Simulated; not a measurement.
**NiSe: density, localisation and related maps**

```
Se Ni
1.0
     3.61182    0.00000    0.00000
    -1.80591    3.12793    0.00000
     0.00000    0.00000    5.28381
Se Ni
2 2
Direct
  0.66667 0.33333 0.75000
  0.33333 0.66667 0.25000
  0.00000 0.00000 0.50000
  0.00000 0.00000 0.00000
```

Space group P6₃/mmc; the program warned that a starting moment wasn't kept.

Theory: Kohn-Sham DFT of a periodic cell, PBEsol, spin-orbit coupling, built-in PAW.

Core electrons are frozen (PAW), and the valence fields are smoothed inside the atomic spheres.

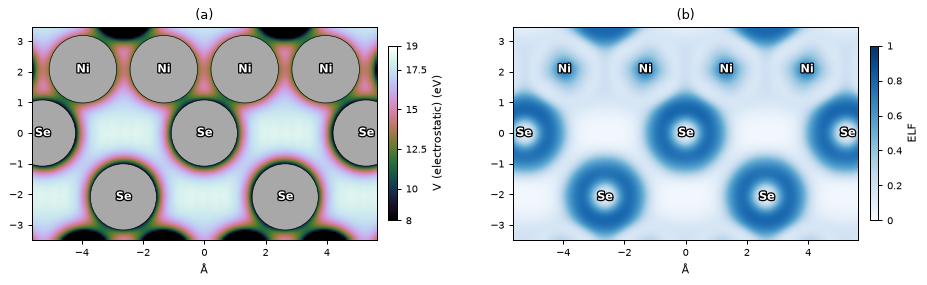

Figure 1. (a) electrostatic potential (local pseudopotential plus Hartree) felt by an electron; (b) ELF on the (110) plane of the conventional cell. Grey discs cover the atomic cores in the potential map.

Read the bonding off the picture.

The plane passes through Se and Ni nuclei. Ni–Se (2.47 Å): the ELF is about 0.45 at the midpoint. The features right at Ni lie inside the PAW spheres, where the map follows smoothed inner orbitals and isn't to be read closely. Outside the cores the potential energy rises away from the atoms and is highest about 2.1 Å from the nearest atoms; its zero is arbitrary.

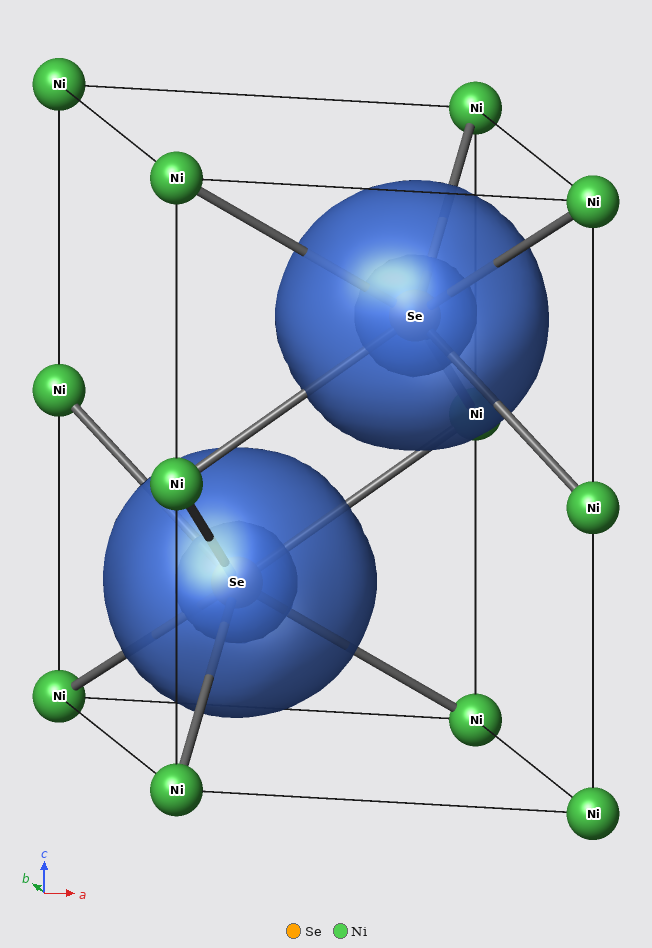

Figure 2. Isosurface of the electron localisation function at 0.6 (blue), seen slightly off an axis. Core shells and regions of very low density are left out. Sticks mark near contacts.

Describe the localisation domains.

At this value the surface marks out two regions wrapped around Se (the valence shell of each), counted in one cell of 4 atoms. Regions shared between cells count once.

Metal or insulator at this level of theory?

It has no gap at the Fermi level in this calculation; for some compounds with open d or f shells that is a failure of the functional, or of the magnetic order tried, and not a property.

Cost: the PBEsol single point with spin-orbit coupling behind this (4 atoms in its input) needed 89 s of wall time on 2 threads of Intel Xeon at 2.5 GHz (Skylake/Cascade Lake), with a peak memory of 0.78 GiB. The command was `dft run input.yaml --threads 2 --pin off --max-ram 5120MiB --backend cpu --events-out ev --progress --plain --runs-dir out`. The host was shared, and the program was a development build.
